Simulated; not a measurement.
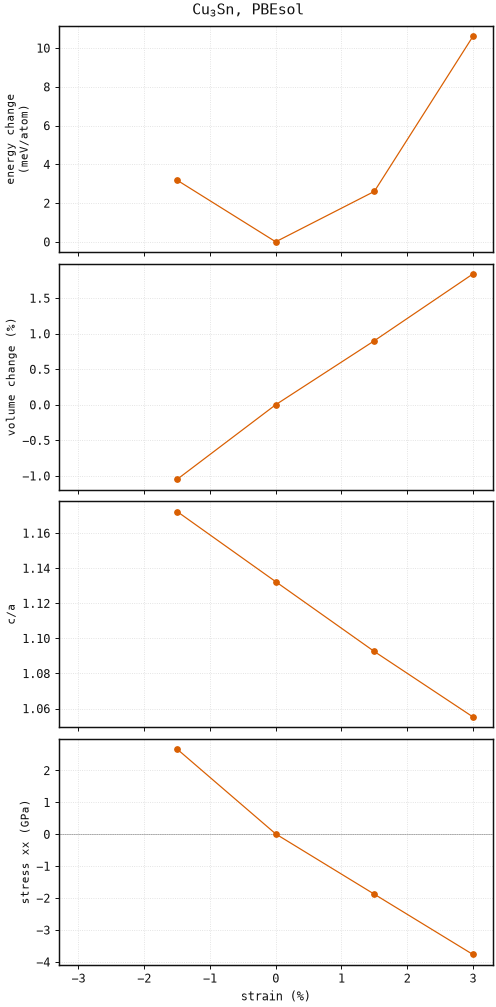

The picture above shows the energy change, volume change, c/a and stress xx against strain for Cu₃Sn, space group Pmmn (No. 59).

Structure:
```
CELL_PARAMETERS angstrom
4.23745 0.00000 0.00000
0.00000 5.44399 0.00000
0.00000 0.00000 4.79789
ATOMIC_POSITIONS crystal
Cu 0.50000 0.00000 0.29579
Cu 0.00000 0.50000 0.70421
Cu 0.00000 0.24620 0.15379
Cu 0.00000 0.75380 0.15379
Cu 0.50000 0.74620 0.84621
Cu 0.50000 0.25380 0.84621
Sn 0.00000 0.00000 0.65406
Sn 0.50000 0.50000 0.34594
```

Computed with an electronic-structure code: energy, stress and cell of a relaxed crystal along a series of strains, atoms and what the cell freedom names relaxed within the symmetry; stress is positive in compression; plane waves with PAW datasets, Γ-centred k mesh; energies extrapolated to zero smearing. Level: PBEsol, no spin polarisation.

- wave cutoff: 420 eV
- k mesh: 8×8×8
- occupations: Gaussian
- smearing width: 0.1 eV
- strain kind: biaxial in the ab plane
- cell freedom: length and tilt of c free

The point at strain −3.0 % is left out of the plot. What does the calculation give there?

```tsv
strain (%)	energy change (meV/atom)	volume change (%)	c/a	stress xx (GPa)
-3.0	14.79	-2.15	1.2140	5.92
```

Wall-clock times with 8 atoms in the input: PBEsol single point, 34 s on 2 threads of Arm Neoverse V2; PBEsol cell relaxation (4 runs), 2 to 2.8 min each on 2 threads of Intel Xeon 6975P-C (Granite Rapids). This isn't a like-for-like benchmark. The hosts were shared with other jobs. The program was a development build.
